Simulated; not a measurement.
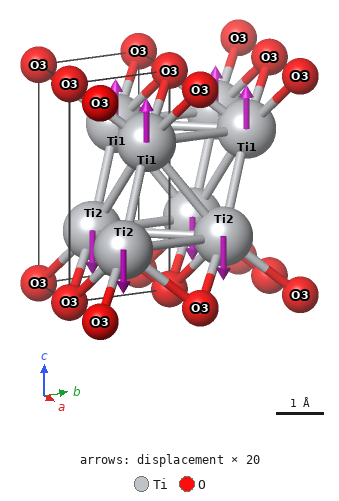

A relaxation of crystalline Ti₂O (set up in P-3m1). The starting structure is drawn; purple arrows show the displacements (the part carried along by the change of the cell is left out), magnified 20 times.

The picture is a ball-and-stick view of the cell of the calculation, repeated 2 × 2 × 1 with one cell outlined, seen slightly off an axis.

The run lets cell and atoms move.

Level of theory: Kohn-Sham DFT of a periodic cell, r2SCAN, built-in PAW.

The input:
```yaml
crystal:
  lattice:
    - [2.9194, 0.0, 0.0]
    - [-1.4597, 2.5282745638, 0.0]
    - [0.0, 0.0, 4.713]
  atoms:
    - { symbol: Ti, position: [0.3333333333, 0.6666666667, 0.72126] }
    - { symbol: Ti, position: [0.6666666667, 0.3333333333, 0.27874] }
    - { symbol: O, position: [0.0, 0.0, 0.0] }
hamiltonian:
  xc: r2scan
  pseudopotentials: { kind: paw }
kpoints:
  mp_grid: { grid: [10, 10, 6] }
scf:
  occupations: { method: fermi_dirac, width: 0.05 }
output:
  forces: true
  stress: true
  eigenvalues: true
relax:
  f_tol: 0.01
  max_steps: 40
  cell: { stress_tol: 0.05 }
```

Launched with:
```bash
dft run input.yaml --threads 2 --pin off --max-ram 5632MiB --backend cpu --events-out ev --progress --plain --runs-dir out
```

Question: Describe the change and its energy.

Answer: The energy falls by 93.0 meV per cell of the calculation in 4 accepted moves (5 points after the start). The largest force component goes from 1 to 0.00025 eV/Å. The pressure goes from 9.03 to 0.00 GPa. At 1 point the geometry stayed and the basis and grid were re-selected for the new cell (energy shift of 1.1 meV per cell of the calculation at most each time). The largest moves relative to the cell, 0.048 Å, are those of Ti1 and Ti2. Ti1 goes along +c. O stays in place. The volume changes by +4.4 %, with a = b 2.919 → 2.951 Å (+1.1 %), c 4.713 → 4.816 Å (+2.2 %). Some distances before and after: Ti1–Ti2 2.682 → 2.803 Å, Ti1–Ti1 2.919 → 2.951 Å, Ti1–Ti2 (another image) 3.122 → 3.100 Å. The space group stays P-3m1 (No. 164). Cost: 22 s on 2 threads of Arm Neoverse V1 (shared host), peak memory 0.46 GiB.
